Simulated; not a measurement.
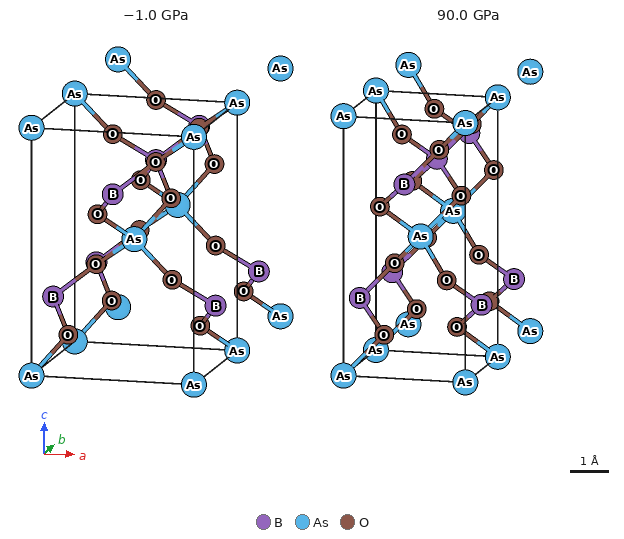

Solid BAsO₄ (set up in I-4), relaxed (cell and atoms) at several target pressures. The picture shows the first and the last member. Style: ball-and-stick. Shown: the conventional cell (2 times the calculation's cell), repeated 1 × 2 × 1 with one cell outlined, slightly off an axis. Lengths and directions refer to the drawn axes.

Computed with an electronic-structure code: DFT r2SCAN, scalar-relativistic, plane waves, PAW. (plane-wave cutoff 500 eV; k-point mesh 8 × 8 × 8 at −1.0 to 50.0, 10 × 10 × 10 at 90.0 GPa; occupations gaussian; smearing width 0.02 eV; no spin polarisation; cell and atoms relaxed; force threshold 0.008 eV/Å)

| pressure (GPa) | volume (Å³/atom) | a (Å) | c (Å) | band gap (eV) |
| --- | --- | --- | --- | --- |
| −1.0 | 11.635 | 4.524 | 6.822 | 5.49 |
| 0.0 | 11.424 | 4.486 | 6.814 | 5.52 |
| 1.0 | 11.230 | 4.449 | 6.807 | 5.55 |
| 4.0 | 10.704 | 4.346 | 6.801 | 5.62 |
| 12.0 | 9.667 | 4.102 | 6.894 | 5.66 |
| 25.0 | ? | ? | ? | ? |
| 50.0 | 7.643 | 3.563 | 7.224 | 5.83 |
| 90.0 | 6.852 | 3.393 | 7.141 | 6.09 |

> Fill in the missing row.

Murnaghan's form V = V₀(1 + B′P/B₀)^(−1/B′), with V₀ = 11.424 Å³ from the row at zero pressure, fits the other rows with B₀ = 50.7 GPa and B′ = 4.09 (largest miss 0.052 Å³). At 25.0 GPa it gives 11.424 × (1 + 4.09 × 25.0/50.7)^(−1/4.09) = 8.721 Å³ per atom. The calculation gives 8.618 Å³/atom (a = 3.809 Å, c = 7.127 Å). The estimate is 0.103 Å³/atom too high. For the gap a parabola through the rows 1.0, 4.0, 12.0 gives 5.27 eV, and the calculation 5.63 eV (semilocal gaps, lower than measured ones as a rule). From the first member to the last: As–B 2.833 → 2.463 Å, B–O 1.470 → 1.407 Å, As–O 1.687 → 1.624 Å.

The whole series:

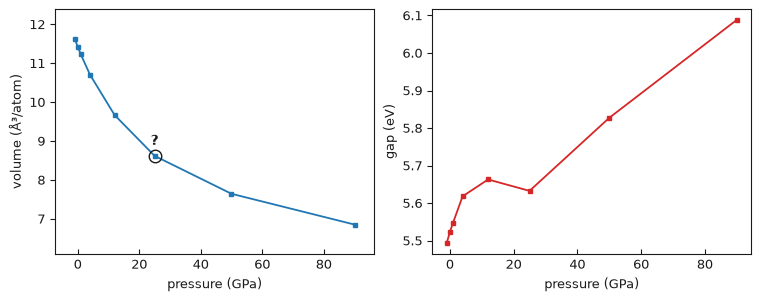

Whether another phase lies lower wasn't checked.

Run times: 8 of the runs behind this (inputs of 6 atoms) took 2.4 to 4.5 min of wall time each (median 3.3 min), on one thread of Arm Neoverse V1. Of these: r2SCAN cell relaxation, 2.4 min. Launch command: `dft run input.yaml --threads 1 --pin off --max-ram 2560MiB --backend cpu --events-out ev --progress --plain --runs-dir out`. The hosts were shared with other jobs. The program was a development build.
